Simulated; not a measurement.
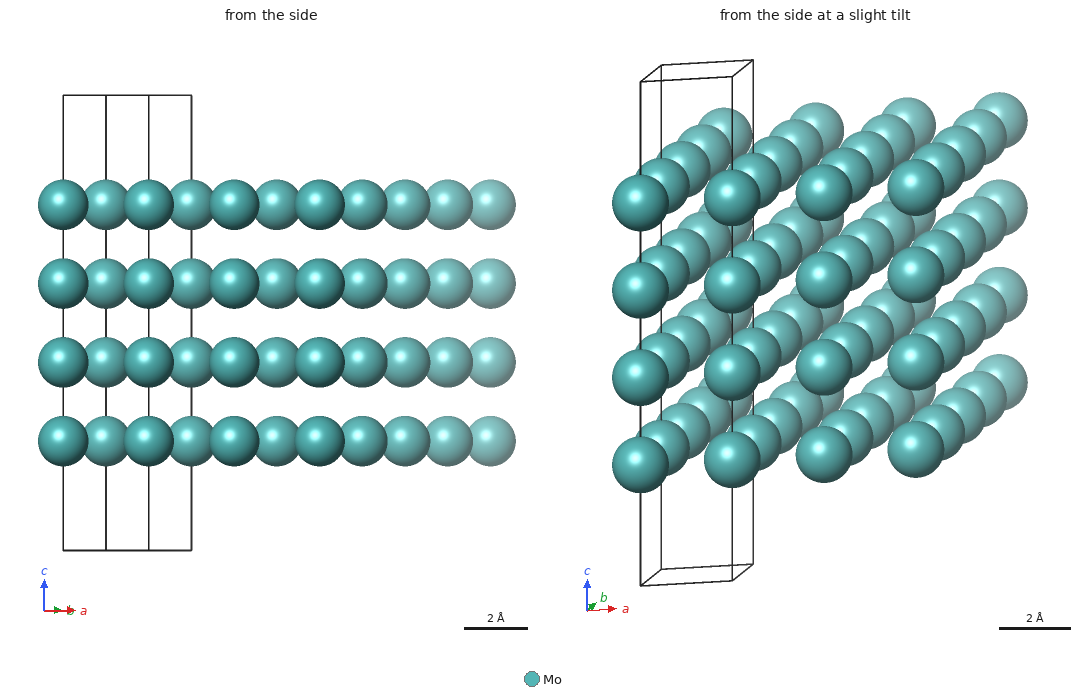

A spheres-only picture of a periodic slab, seen from the side and from the side at a slight tilt. The surface normal points up in side views; the box is the simulation cell. 3×4 cells are drawn in the plane, with atoms at the edges repeated.

The cell holds 4 Mo.

How far does the slab extend along the normal?

Answer. About 8 Å from the lowest to the highest atom, with about 7 Å of vacuum to the next image.

Count the planes and say what each contains, starting at the top.

Answer. Four planes: Mo / Mo / Mo / Mo.

Provenance: a structure listed in the Materials Project. The crystal was then opened or pressed together across a cut. It went into a calculation with the program.

At this level of theory the run's own cell isn't at rest (forces up to 0.7 eV/Å), so its distances can differ from those at equilibrium, the more so the softer the solid.

Time and hardware: the r2SCAN single point behind this (4 atoms in its input) took 59 s on 2 threads of Arm Neoverse V1, with a peak memory of 1 GiB. The host was shared, so the time is rough. The program was a development build.
